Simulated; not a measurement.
## Energy of MoN2 along a strain of the cell

System: MoN2 (Pbam, 6 atoms in the cell).
Method: DFT PBEsol, scalar-relativistic, plane waves, PAW, no spin polarisation.

The 8 runs differ only in the geometry, by a strain of the cell at fixed fractional positions. Against run 4, the strain is εxx = −0.89 η and εyy = η. The structure derives from a Materials Project entry.

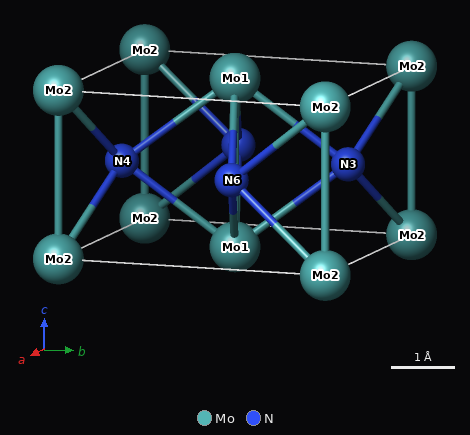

Figure 1. The structure of run 4 (ball-and-stick view of the cell of the calculation, set on other vectors, seen slightly off an axis; atoms are numbered from 1 in the order of the input). An atom can appear more than once, as a periodic image.

### Input of run 4
```yaml
crystal:
  lattice:
    - [4.5275562964, 0.0, 0.0]
    - [0.0, 4.0457372018, 0.0]
    - [0.0, 0.0, 2.7284347069]
  atoms:
    - { symbol: Mo, position: [0.5, 0.5, 0.0] }
    - { symbol: Mo, position: [0.0, 0.0, 0.0] }
    - { symbol: "N", position: [0.8872955619, 0.3872955619, 0.5] }
    - { symbol: "N", position: [0.1127044381, 0.6127044381, 0.5] }
    - { symbol: "N", position: [0.3872955619, 0.1127044381, 0.5] }
    - { symbol: "N", position: [0.6127044381, 0.8872955619, 0.5] }
basis:
  ecutwfc: 420
kpoints:
  mp_grid: { grid: [12, 12, 18] }
hamiltonian:
  xc: pbesol
scf:
  occupations: { method: gaussian, width: 0.15 }
output:
  forces: true
  stress: true
  eigenvalues: true
```

Command:
```bash
dft run input.yaml --threads 1 --pin off --max-ram 2560MiB --backend cpu --events-out ev --progress --plain --runs-dir out
```

Lattice vectors (Å) and fractional positions of run 4:
```
   4.527556    0.000000    0.000000
   0.000000    4.045737    0.000000
   0.000000    0.000000    2.728435
Mo  0.500000  0.500000  0.000000
Mo  0.000000  0.000000  0.000000
N   0.887296  0.387296  0.500000
N   0.112704  0.612704  0.500000
N   0.387296  0.112704  0.500000
N   0.612704  0.887296  0.500000
```

Run 7 differs from it as follows:
```diff
-    - [4.5275562964, 0.0, 0.0]
-    - [0.0, 4.0457372018, 0.0]
+    - [3.9651482429, 0.0, 0.0]
+    - [0.0, 4.6081452553, 0.0]
```

### Results, with one run withheld

```csv
run,strain parameter η (%),"free energy per atom, from the lowest run given (meV)",pressure (GPa)
1,−7.9466,496.61,24.22
2,−5.9652,368.99,17.87
3,−3.9733,255.02,12.37
4,0.0000,85.51,4.51
5,1.9814,32.20,2.06
6,3.9733,0.00,0.59
7,13.9013,?,?
8,21.8478,638.26,31.40
```

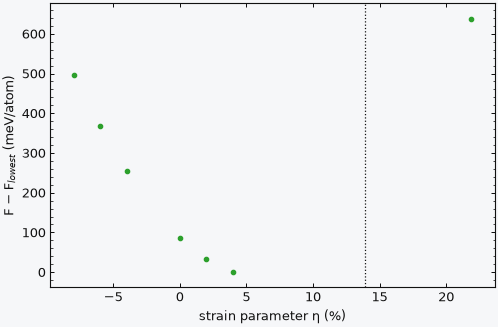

Figure 2. Free energy per atom of the runs given; the dotted line marks run 7.

Estimate the energy of run 7 from the others.

A cubic polynomial in the coordinate, fitted to the 7 runs given, misses them by at most 1.87 meV per atom. With x = η − 1.4168, it reads F = 46.461 − 25.199 x + 2.5186 x² + 0.0064912 x³ (meV per atom). At run 7 it gives 137.05 meV per atom, and the run itself gives 160.17. The fit has its minimum at η = 6.3262 %.

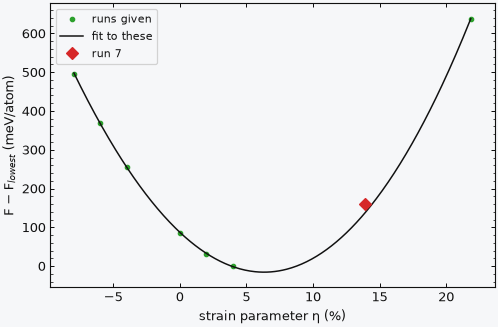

Figure 3. The fit and the withheld run.

### Output, shortened to warnings, some set-up lines, iterations and results (run 7)
```
Basis set: ecut = 420 eV, 959 PW (Γ), exchange–correlation on 54×64×40 points (8 copies of the dense FFT grid, shifted against one another)
Symmetry: 8 space group operations
k-points: 490 of 2592
Initial density: superposition of atomic densities (neutral atoms: chi_scale 0, normalization atom), corrected by the library's trained network
[...]
SCF iter   1: F=—  HF=-11308.656015 eV  |F-HF|=—  |Δ(HF+E_count)|=         —  Δρ=1.32e-2  dr2=5.75e-2  ethr=1.77e-3  ⟨swp⟩=5.1  Hψ=61892  notcnv=0
SCF iter   2: F=—  HF=-11308.645884 eV  |F-HF|=—  |Δ(HF+E_count)|=   1.01e-2  Δρ=7.27e-3  dr2=1.64e-2  ethr=1.20e-4  ⟨swp⟩=1.0  Hψ=18623  notcnv=0
SCF iter   3: F=—  HF=-11308.642136 eV  |F-HF|=—  |Δ(HF+E_count)|=   3.75e-3  Δρ=8.07e-4  dr2=1.30e-4  ethr=3.42e-5  ⟨swp⟩=2.8  Hψ=24710  notcnv=0
SCF iter   4: F=—  HF=-11308.642127 eV  |F-HF|=—  |Δ(HF+E_count)|=   9.13e-6  Δρ=1.33e-4  dr2=1.02e-5  ethr=2.70e-7  ⟨swp⟩=2.6  Hψ=25771  notcnv=0
SCF iter   5: F=—  HF=-11308.642126 eV  |F-HF|=—  |Δ(HF+E_count)|=   7.37e-7  Δρ=3.27e-5  dr2=2.57e-7  ethr=2.12e-8  ⟨swp⟩=2.1  Hψ=18986  notcnv=0
SCF iter   6: F=-11308.642126 eV  HF=-11308.642126 eV  |F-HF|=6.66e-10  |Δ(HF+E_count)|=   1.67e-9  Δρ=6.50e-6  dr2=1.04e-8  ethr=2.08e-10  ⟨swp⟩=7.4  Hψ=59478  notcnv=0
SCF 1 converged in 6 iterations: F = -11308.642126 eV  dr2 = 1.04e-8
SCF converged after 6 iterations
Free energy (F): -11308.642126 eV
Harris-Foulkes:  -11308.642126 eV  (|F-HF|=6.66e-10)
Internal energy: -11308.624885 eV  (E = F + TS)
E sigma→0 (E₀):  -11308.633506 eV
Entropy (-TS):   -0.017241 eV (-2.873 meV/atom)
Fermi energy:    19.928502 eV
--- Per-component energies (eV) ---
  E_band       = 19.437032
  E_kinetic    = 1415.287718
  E_local      = -1951.358055  (includes V_loc(G=0)·N_el)
  E_nonlocal   = 471.896702
  E_hartree    = 606.979891
  E_xc         = -605.705203
  E_vxc        = -764.885316  (∫ρ·V_xc dr)
  E_paw        = -6776.514536  (= ΣΔE_a)
  E_vpaw       = -365.463925  (= ΣTr[D̂ρ^β])
  E_aug_tail   = 0.000451  (compensation charges beyond the density's cutoff)
  E_ewald      = -4469.742848
  E_core_change = 0.530994  (= ΣΔE_core)
  E_smearing   = -0.017241  (= −TS)
  E_closure    = 0.000000  (closes the sum)
  Σ components = -11308.642126   (vs F -11308.642126, Δ=0.00e0)
--- Forces (eV/Å), atoms counted from 1 ---
  atom   1  Mo    -0.00000000     0.00000000     0.00000000
  atom   2  Mo     0.00000000     0.00000000     0.00000000
  atom   3  N     -0.29141868     0.64107890     0.00000000
  atom   4  N      0.29141868    -0.64107890     0.00000000
  atom   5  N     -0.29141868    -0.64107890     0.00000000
  atom   6  N      0.29141868     0.64107890     0.00000000
  max |Σ_I F_I| component: 1.11e-16 eV/Å
--- Stress (GPa, compression-positive) ---
       50.590619       0.000000       0.000000
        0.000000     -35.098956       0.000000
        0.000000       0.000000       8.363747
  P = ⅓ Tr σ = 7.9518 GPa (79.518 kbar)
```

Timing: 8 timed runs behind this (PBEsol single point; inputs of 6 atoms) needed 35 to 39 s of wall time each (median 36 s), on one thread of Arm Neoverse V1. The hosts were shared, and the program was a development build.
